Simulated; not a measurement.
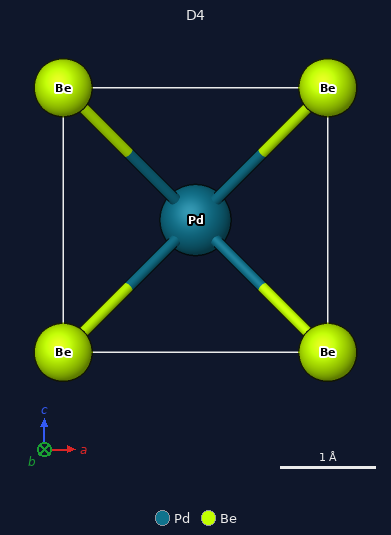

Solid BePd (set up in Pm-3m), relaxed (cell and atoms) with several dispersion corrections. The picture shows the result with D4. A ball-and-stick model of the cell of the calculation, seen along the b axis.

Computed with an electronic-structure code: PBEsol, built-in PAW. (plane-wave cutoff 420 eV; k-point mesh 9 × 9 × 9; occupations fermi-dirac; smearing width 0.05 eV; no spin polarisation; cell and atoms relaxed; force threshold 0.01 eV/Å)

| dispersion correction | volume (Å³/atom) | a (Å) |
| --- | --- | --- |
| D4 | 10.803 | 2.785 |
| none | 10.948 | 2.798 |
| D3(BJ)-ATM | ? | ? |
| D3(BJ) | 10.567 | 2.765 |

One row is withheld. What does the calculation give there?

Answer. With D3(BJ)-ATM the volume falls between D3(BJ) (10.567) and D4 (10.803). The calculation gives 10.680 Å³/atom (a = 2.775 Å). In order of volume: D3(BJ) < D3(BJ)-ATM < D4 < none; the spread is 3.6 %.

Whether another phase lies lower wasn't checked.

Timing: 4 timed runs behind this (inputs of 2 atoms) took 2.4 to 4 s of wall time each, on 2 threads of Intel Xeon Platinum 8259CL (Skylake/Cascade Lake). For example: PBEsol cell relaxation, 2.4 s; PBEsol+D4 cell relaxation, 3.9 s. This isn't a like-for-like benchmark. The hosts were shared, and the program was a development build.
